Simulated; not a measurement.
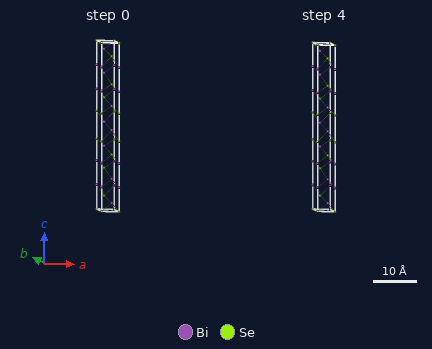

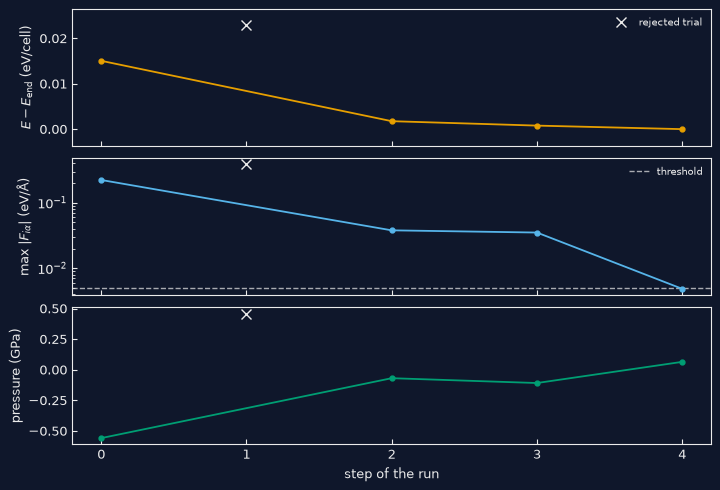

First and last geometry of a relaxation of solid Bi4Se3 (set up in R-3m), with the history of the run. The picture is a ball-and-stick view of the conventional cell (3 times the calculation's cell), seen slightly off an axis. Lengths and directions refer to the drawn axes.

Computed with DFT PBEsol, scalar-relativistic, plane waves, PAW. Set-up: plane-wave cutoff 420 eV; k-point mesh 12 × 12 × 12; occupations gaussian; smearing width 0.1 eV; no spin polarisation; cell and atoms relaxed; force threshold 0.005 eV/Å; at most 80 steps.

> What do the curves and the structures tell?

The run was cut off at its time limit before the relaxation converged, so the last structure is only a point on the way. The energy falls by 15.1 meV per cell of the calculation in 3 accepted moves (4 points after the start). Largest force component: 0.22 eV/Å at the start, 0.0048 eV/Å at the end. The pressure goes from −0.56 to 0.06 GPa. The line search rejected the trial step at point 1 of the run, counted from 0. The largest moves relative to the cell, 0.039 Å, are those of Se atoms. By element the largest moves are Se 0.039 Å, Bi 0.009 Å. The volume changes by −1.7 %, with a = b 4.270 → 4.261 Å (−0.2 %), c 40.000 → 39.472 Å (−1.3 %). Near-neighbour distances that change, for instance: Bi–Se 3.464 → 3.410 Å, Bi–Se 3.084 → 3.060 Å, Bi–Bi 3.037 → 3.019 Å, Bi–Se 2.882 → 2.892 Å. The space group stays R-3m (No. 166). The run took 15 min on 2 threads of AMD EPYC (Zen 3) (shared host), peak memory 1.8 GiB.

```
step  E − E(0), meV/atom  largest force component, eV/Å  pressure, GPa  volume, Å³/atom      note
   0                0.00                         0.2229          -0.56           30.076          
   1                1.12                         0.3874           0.46           29.503  rejected
   2               -1.90                         0.0379          -0.07           29.753          
   3               -2.04                         0.0351          -0.11           29.717          
   4               -2.15                         0.0048           0.06           29.551
```
